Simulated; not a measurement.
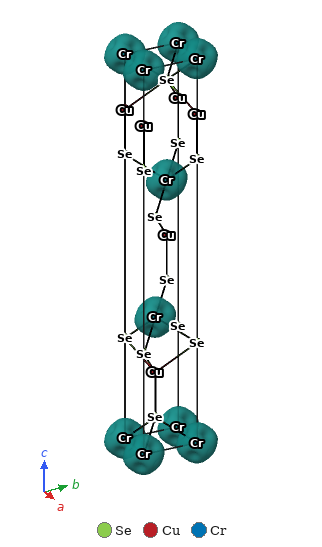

*CrCuSe₂. Isosurface of the spin density (up minus down) at +0.15 e/Å³ (teal), seen slightly off an axis. Sticks mark near contacts.*

Space group R3m; not relaxed (largest force 0.8 eV/Å); spin-polarised.

Method: Kohn-Sham DFT of a periodic cell, PBE, built-in PAW.

Core electrons are frozen (PAW), and the valence fields are smoothed inside the atomic spheres.

Describe the spin distribution.

The spin density sits on Cr: +2.8 μB (×3) in one cell of 12 atoms, with smaller moments on other sites: Se (up to −0.07 μB): parallel moments, as they must be, since the calculation's own cell holds one magnetic site. The cell of the calculation (4 atoms) carries 3.0 μB of net spin moment.

Timing: the PBE single point behind this (4 atoms in its input) took 48 s of wall time on 2 threads of Arm Neoverse V2, with a peak memory of 0.64 GiB. The host was shared, and the program was a development build.
